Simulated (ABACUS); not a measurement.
Electronic-structure run, with input and output: SiC (part 2 of 2)

Continued. System: SiC (P6₃mc, 8 atoms in the cell). Method: Kohn-Sham DFT of a periodic cell, PBEsol, GBRV ultrasoft 1.5 PBE, no spin polarisation (ABACUS 3.10.1); cutoff 544.23 eV, fermi-dirac of 0.05 eV. The structure derives from a Materials Project entry. It belongs to a series of runs on one base structure; here: bands on the converged density.

Geometry of the input (Å; fractional positions):
```
3.0757  0.0000  0.0000
-1.5378  2.6636  0.0000
0.0000  0.0000  10.0706
Si 0.0000  0.0000  0.1879
Si 0.0000  0.0000  0.6879
Si 0.3333  0.6667  0.4378
Si 0.6667  0.3333  0.9378
C  0.0000  0.0000  0.0005
C  0.0000  0.0000  0.5005
C  0.3333  0.6667  0.2498
C  0.6667  0.3333  0.7498
```

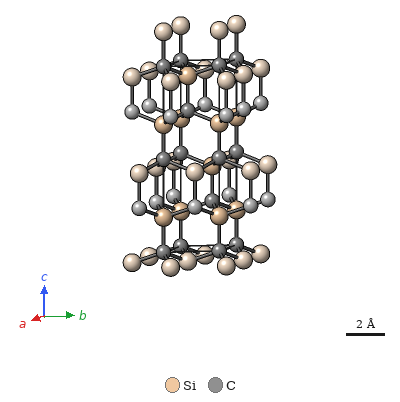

The input geometry (ball-and-stick view of the cell of the calculation, seen slightly off an axis; neighbours outside the cell are drawn fainter).

**Log, continued**
```
 number of pseudo atomic orbitals for C is 2
WARNING: norm of atomic wavefunction # 2 of atomic type C is 0.99999, renormalized

 -------------------------------------------
 NONSELF-CONSISTENT
 -------------------------------------------
                                 init_chg = file
 try to read charge from file
 Read in the charge density: OUT.SiC//SiC-CHARGE-DENSITY.restart

 PW ALGORITHM --------------- ION=   1  ELEC=   1--------------------------------
 k(1/57) Iter steps (avg)=14 threshold=1e-07
 k(2/57) Iter steps (avg)=23 threshold=1e-07
 k(3/57) Iter steps (avg)=24 threshold=1e-07
 k(4/57) Iter steps (avg)=25 threshold=1e-07
 k(5/57) Iter steps (avg)=14 threshold=1e-07
 k(6/57) Iter steps (avg)=14 threshold=1e-07
 k(7/57) Iter steps (avg)=30 threshold=1e-07
 k(8/57) Iter steps (avg)=20 threshold=1e-07
 k(9/57) Iter steps (avg)=14 threshold=1e-07
 k(10/57) Iter steps (avg)=17 threshold=1e-07
 k(11/57) Iter steps (avg)=18 threshold=1e-07
 k(12/57) Iter steps (avg)=27 threshold=1e-07
 k(13/57) Iter steps (avg)=18 threshold=1e-07
 k(14/57) Iter steps (avg)=30 threshold=1e-07
 k(15/57) Iter steps (avg)=28 threshold=1e-07
[... levels at 15 k points of this process ...]

 Density error is 0.00000000000
                          Error Threshold = 1.00000000000e-07
----------------------------------------------------------
     Energy           Rydberg                 eV
----------------------------------------------------------
 E_KohnSham     -84.0195128749       -1143.1441182830
 E_KS(sigma->0) -84.0195128749       -1143.1441182828
 E_Harris       -84.0195128749       -1143.1441182830
 E_band         8.5189247608         115.9059175801
 E_one_elec     22.7124978380        309.0193864098
 E_Hartree      9.2049957682         125.2403925130
 E_xc           -32.1837349808       -437.8821786602
 E_Ewald        -83.7532715003       -1139.5217185452
 E_entropy(-TS) -0.0000000000        -0.0000000003
 E_descf        0.0000000000         0.0000000000
 E_exx          0.0000000000         0.0000000000
 E_Fermi        0.7817786085         10.6366436502
----------------------------------------------------------

 charge density convergence is achieved
 final etot is -1143.1441183 eV
 EFERMI = 10.636643650 eV

 STATE ENERGY(eV) AND OCCUPATIONS    NSPIN == 1
 1/15 kpoint (Cartesian) = 0.0000 0.0000 0.0000 (2373 pws)
       1       -6.01117      0.0350877
       2       -4.82497      0.0350877
       3       -4.78867      0.0350877
       4       -2.39711      0.0350877
       5       0.836003      0.0350877
       6        5.12057      0.0350877
       7        5.16019      0.0350877
       8        8.35107      0.0350877
       9        8.35107      0.0350877
      10        8.81417      0.0350877
      11        8.81417      0.0350877
      12        8.95734      0.0350877
      13        8.95734      0.0350877
      14        9.49044      0.0350877
      15        9.54441      0.0350877
      16        9.54441      0.0350877
      17        14.5723    2.29239e-36
      18        15.1548    1.99868e-41
      19        15.7857    6.62290e-47
      20        15.7952    5.48104e-47
      21        16.4632    8.63147e-53
      22        16.4632    8.63114e-53
      23        16.4709    7.40484e-53
      24        16.4709    7.40480e-53
      25        16.8868    1.80658e-56
      26        17.5332    4.38794e-62

 2/15 kpoint (Cartesian) = 0.027094 0.015643 0.0000 (2354 pws)
       1       -5.88969      0.0350877
       2       -4.70741      0.0350877
       3       -4.67055      0.0350877
       4       -2.29424      0.0350877
       5       0.948198      0.0350877
       6        5.16037      0.0350877
       7        5.20235      0.0350877
       8        7.65904      0.0350877
       9        8.11547      0.0350877
      10        8.26240      0.0350877
      11        8.40932      0.0350877
      12        8.67610      0.0350877
      13        8.78158      0.0350877
      14        9.08728      0.0350877
      15        9.40915      0.0350877
      16        9.49451      0.0350877
      17        14.9086    2.75013e-39
      18        15.4560    4.83874e-44
      19        15.6747    6.09498e-46
      20        15.9899    1.11585e-48
      21        16.3296    1.24910e-51
      22        16.4239    1.89589e-52
      23        16.6173    3.95929e-54
      24        16.8397    4.63481e-56
      25        16.9174    9.79869e-57
      26        17.4551    2.09411e-61

 3/15 kpoint (Cartesian) = 0.054188 0.031286 0.0000 (2344 pws)
       1       -5.52817      0.0350877
       2       -4.35880      0.0350877
       3       -4.32006      0.0350877
       4       -1.99473      0.0350877
       5        1.27553      0.0350877
       6        5.14540      0.0350877
       7        5.21226      0.0350877
       8        6.21486      0.0350877
       9        7.07962      0.0350877
      10        7.22939      0.0350877
      11        7.60803      0.0350877
      12        8.00531      0.0350877
      13        8.30820      0.0350877
      14        8.36905      0.0350877
      15        9.15404      0.0350877
      16        9.29847      0.0350877
      17        14.2140    2.97013e-33
      18        14.9109    2.62897e-39
      19        15.1878    1.03284e-41
      20        16.2793    3.41370e-51
      21        16.6368    2.68317e-54
      22        16.9171    9.86643e-57
      23        17.0750    4.18729e-58
      24        17.1626    7.27315e-59
      25        17.5174    6.01926e-62
      26        17.6310    6.21275e-63

 4/15 kpoint (Cartesian) = 0.081282 0.046928 0.0000 (2366 pws)
       1       -4.93697      0.0350877
       2       -3.79422      0.0350877
       3       -3.75136      0.0350877
       4       -1.53592      0.0350877
       5        1.77083      0.0350877
       6        4.21240      0.0350877
       7        4.59476      0.0350877
       8        4.90665      0.0350877
       9        6.22427      0.0350877
      10        6.43822      0.0350877
      11        6.92204      0.0350877
      12        7.07280      0.0350877
      13        7.86318      0.0350877
      14        7.90280      0.0350877
      15        8.69918      0.0350877
      16        8.99526      0.0350877
      17        13.2131    1.46741e-24
      18        13.7278    4.96612e-29
      19        14.5101    7.95780e-36
      20        15.5635    5.63102e-45
      21        16.1833    2.33132e-50
      22        17.1727    5.94239e-59
      23        17.2008    3.38203e-59
      24        17.2078    2.94382e-59
      25        17.9799    5.79060e-66
      26        18.5182    1.22120e-70

 5/15 kpoint (Cartesian) = 0.10838 0.062571 0.0000 (2376 pws)
       1       -4.14107      0.0350877
       2       -3.05446      0.0350877
       3       -3.00208      0.0350877
       4       -1.03889      0.0350877
       5        2.11980      0.0350877
       6        2.83032      0.0350877
       7        3.28434      0.0350877
       8        3.79674      0.0350877
       9        5.02656      0.0350877
      10        6.39375      0.0350877
      11        6.63544      0.0350877
      12        6.88325      0.0350877
      13        7.47542      0.0350877
      14        7.50714      0.0350877
      15        8.15266      0.0350877
      16        8.69730      0.0350877
      17        12.4256    1.01414e-17
      18        12.6632    8.77092e-20
      19        13.9738    3.62548e-31
      20        14.9339    1.65837e-39
      21        15.3150    8.12280e-43
      22        16.4029    2.88603e-52
      23        16.9699    3.43170e-57
      24        17.3817    9.09343e-61
      25        18.1675    1.35885e-67
      26        18.4627    3.70313e-70

 6/15 kpoint (Cartesian) = 0.13547 0.078214 0.0000 (2386 pws)
       1       -3.21193      0.0350877
       2       -2.28177      0.0350877
       3       -2.19278      0.0350877
       4      -0.867108      0.0350877
       5        1.43494      0.0350877
       6        1.80090      0.0350877
       7        2.34433      0.0350877
       8        3.72992      0.0350877
       9        3.98813      0.0350877
      10        5.98694      0.0350877
      11        6.35535      0.0350877
      12        7.16698      0.0350877
      13        7.21984      0.0350877
      14        7.24895      0.0350877
      15        7.92380      0.0350877
      16        8.48950      0.0350877
      17        11.8870    4.84112e-13
      18        11.9652    1.01290e-13
      19        13.6869    1.12545e-28
      20        14.5432    4.10419e-36
      21        14.7083    1.51201e-37
      22        15.5986    2.79269e-45
      23        16.7360    3.68800e-55
      24        17.1546    8.52718e-59
      25        18.2380    3.31726e-68
      26        18.9085    4.97484e-74

[... levels at 9 further k points ...]

 --------------------------------------------
 !FINAL_ETOT_IS -1143.144118283010 eV
 --------------------------------------------

 Output bands in file: OUT.SiC/BANDS_1.dat
```

**Standard output**
```
ABACUS v3.10.14,Local thread limit: 128

               Atomic-orbital Based Ab-initio Computation at UStc

 dft_functional readin is: pbesol
 dft_functional in pseudopot file is: PBE
 Please make sure this is what you need
 dft_functional readin is: pbesol
 dft_functional in pseudopot file is: PBE
 Please make sure this is what you need
 UNIFORM GRID DIM        : 24 * 24 * 80
 UNIFORM GRID DIM(BIG)   : 36 * 36 * 120
 UNIFORM GRID DIM(DENSE) : 36 * 36 * 120
 ---------------------------------------------------------
 ---------------------------------------------------------
 SPIN    KPOINTS         PROCESSORS  THREADS
 1       57              4           4
 ---------------------------------------------------------
 Use plane wave basis
 ---------------------------------------------------------
 ELEMENT NATOM       XC
 Si      4
 C       4
 ---------------------------------------------------------
 Initial plane wave basis and FFT box
 ---------------------------------------------------------
 -------------------------------------------
 NONSELF-CONSISTENT :
 -------------------------------------------
 START CHARGE      : file
 ITER       ETOT/eV          EDIFF/eV         DRHO
 DA1     -1.14314412e+03   0.00000000e+00   0.0000e+00
```

**Summary**

| quantity | value |
| --- | --- |
| outcome | converged |
| space group (tolerance 0.01 Å) | P6₃mc (186) |
| electrons treated | 32 |
| Fermi energy of the self-consistent step | 10.574 eV |
| gap on the band path | 2.10 eV |
| hardware | 4 threads of AMD EPYC (Zen 3), 24 GiB of memory available, shared host |
